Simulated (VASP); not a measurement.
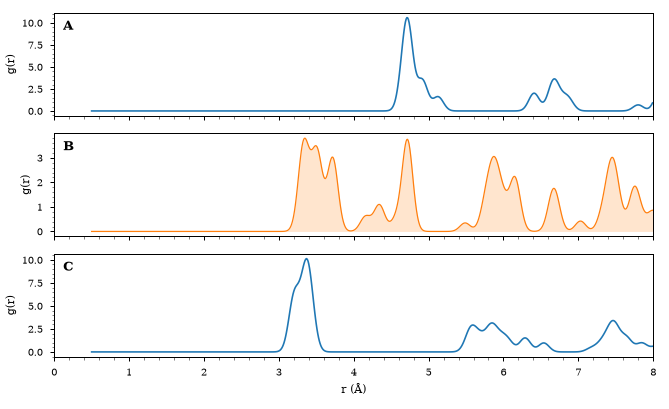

Element-resolved g(r), computed from the atomic positions of Ca2Bi, each distance broadened by a Gaussian of σ = 0.07 Å. It is based on an entry of the Crystallography Open Database, as set up for an electronic-structure calculation.

```cif
data_structure
_symmetry_space_group_name_H-M 'P1'
_symmetry_Int_Tables_number 1
_cell_length_a 4.7084
_cell_length_b 4.7286
_cell_length_c 8.6687
_cell_angle_alpha 77.658
_cell_angle_beta 77.455
_cell_angle_gamma 89.529
_cell_volume 183.89
loop_
_atom_site_label
_atom_site_type_symbol
_atom_site_symmetry_multiplicity
_atom_site_Wyckoff_symbol
_atom_site_fract_x
_atom_site_fract_y
_atom_site_fract_z
_atom_site_occupancy
Ca1 Ca 1 a 0.99936 0.50386 0.99964 1
Ca2 Ca 1 a 0.49898 0.99827 0.99902 1
Ca3 Ca 1 a 0.66523 0.66238 0.67032 1
Ca4 Ca 1 a 0.33677 0.33611 0.33267 1
Bi1 Bi 1 a 0.85874 0.85525 0.28014 1
Bi2 Bi 1 a 0.14093 0.14413 0.71821 1
```

Which pair of elements belongs to which panel?

Answer. panel A is Bi–Bi (first distance 4.66 Å); panel B is Ca–Ca (first distance 3.31–3.34 Å); panel C is Ca–Bi (first distance 3.18–3.23 Å).

Tabulate the first and second shells, merging distances less than 0.12 Å apart and averaging over sites.

Answer.
```json
{"pair": "Bi–Bi", "first shell (Å)": "4.66–4.74", "neighbours in it": "6 Bi per Bi", "second shell (Å)": "4.91–4.93", "neighbours in the second": "2"}
{"pair": "Ca–Ca", "first shell (Å)": "3.31–3.37", "neighbours in it": "2 Ca per Ca", "second shell (Å)": "3.49–3.54", "neighbours in the second": "2"}
{"pair": "Ca–Bi", "first shell (Å)": "3.18–3.45", "neighbours in it": "4.5 Bi per Ca", "second shell (Å)": "5.52–6.10", "neighbours in the second": "7.5"}
```

The PBE single point behind this (6 atoms in its input) took 1.8 h of wall time on one MPI rank of Intel Xeon Platinum 8488C (Sapphire Rapids). Command: `mpirun -np 1 vasp_std > vasp.out`. The host was shared, so the time is rough.
